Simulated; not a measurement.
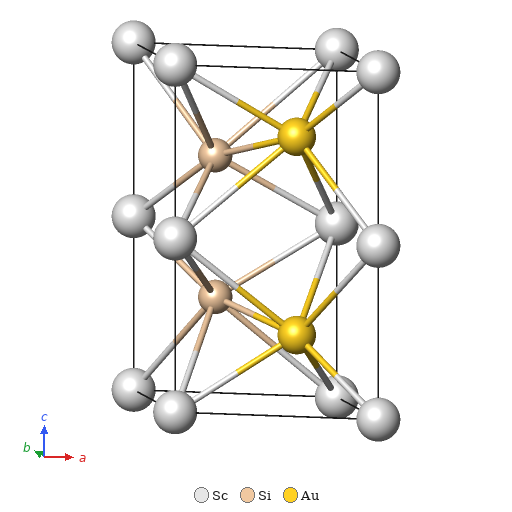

System: ScSiAu, space group P-6m2 (No. 187). The picture shows the conventional cell.

Structure:
```xyz
6
Lattice="4.2217 0.0000 0.0000 -2.1109 3.6561 0.0000 0.0000 0.0000 6.8698" Properties=species:S:1:pos:R:3 pbc="T T T"
Sc    0.0000    0.0000    3.4349
Sc    0.0000    0.0000    0.0000
Si    0.0000    2.4374    2.0340
Si    0.0000    2.4374    4.8358
Au    2.1109    1.2187    1.4739
Au    2.1109    1.2187    5.3959
```

Calculation: third-order Birch-Murnaghan fit to density functional energies at scaled volumes of the given relaxed cell, shape and atoms relaxed at each volume (as far as symmetry leaves them free); energies count from the fitted minimum; plane waves with PAW datasets, Γ-centred k mesh. Level: r2SCAN, no spin polarisation.

- wave cutoff: 500 eV
- k mesh: 12×12×6
- occupations: Gaussian
- smearing width: 0.1 eV

Describe the result: the energy above the minimum and pressure against volume. The volume takes the values 16.612, 17.143, 17.673, 18.203, 18.733 Å³/atom.

A third-order Birch–Murnaghan fit gives V0 = 17.67 Å³/atom, B0 = 120 GPa and B′ = 4.5. The energy above the minimum is 26.8 meV/atom at volume 16.612 Å³/atom and 21.5 meV/atom at 18.733 Å³/atom; the lowest computed point is at volume 17.673 Å³/atom (0.0 meV/atom), and no other minimum shows. The pressure falls from 8.56 GPa at volume 16.612 Å³/atom to −6.13 GPa at 18.733 Å³/atom, and changes sign near 17.67 Å³/atom. The solid is metallic at every point.

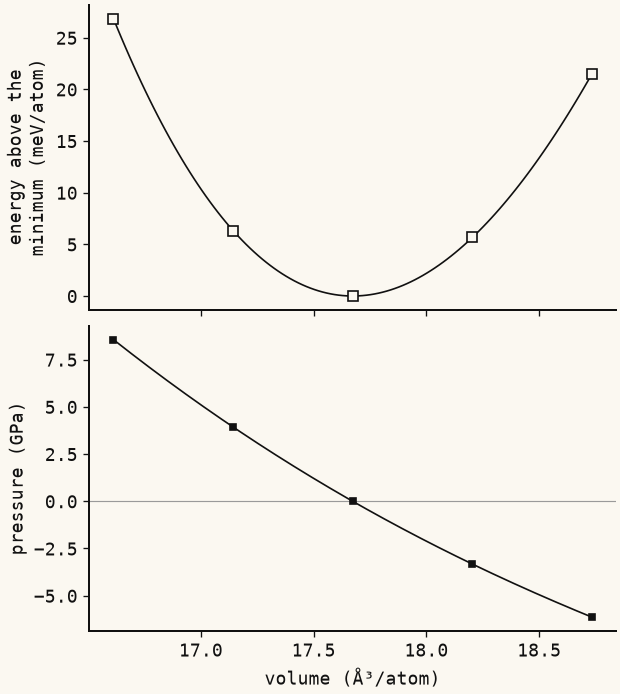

Wall times with 6 atoms in the input, where recorded: r2SCAN fixed-volume relaxation (4 runs), 2.7 to 3.7 min each; r2SCAN cell relaxation, 4.2 min. They ran on one thread of Intel Xeon Platinum 8488C (Sapphire Rapids). Launch command: `dft run input.yaml --threads 1 --pin off --max-ram 2560MiB --backend cpu --events-out ev --progress --plain --runs-dir out`. This isn't a like-for-like benchmark. The hosts were shared, so the times are rough. The program was a development build.
